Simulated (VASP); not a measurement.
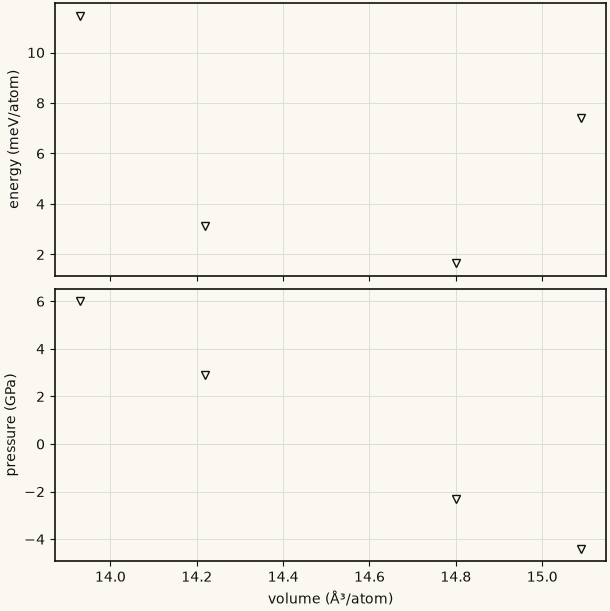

The figure shows the energy and pressure against volume for PbO₂, space group P4_2/mnm (No. 136).

Cell as given: a = 5.029 Å, b = 5.029 Å, c = 3.442 Å, α = 90.00°, β = 90.00°, γ = 90.00°; 6 atoms.

Calculation (VASP 6.6.1): plane-wave DFT, no spin polarisation; energies at scaled volumes of the given cell, shape and fractions fixed, counted from the fit's minimum, third-order Birch-Murnaghan fit. Level: PBE with D3(BJ).

```tsv
setting	value
k mesh	6×6×8
occupations	Gaussian
smearing width	0.02 eV
potentials	VASP PAW PBE potentials, recommended
wave cutoff	520 eV
```

The point at volume 14.51 Å³/atom is left out of the plot. What does the calculation give there?

| volume (Å³/atom) | energy (meV/atom) | pressure (GPa) |
| --- | --- | --- |
| 14.51 | 0.05 | 0.15 |

Caveats: spin-orbit coupling left out, heavy elements; the atomic fractions, and in a volume scan the shape, are frozen while scaling, which makes layered, chain and framework solids too stiff.

Run times: 6 timed runs behind this (PBE+D3(BJ) equation of state; inputs of 6 atoms) took 41 s to 3.6 min of wall time each (median 44 s), on 2 MPI ranks of AMD EPYC 9R14 (Zen 4). Launch command: `mpirun -np 2 vasp_std > vasp.out`. The hosts were shared with other jobs.
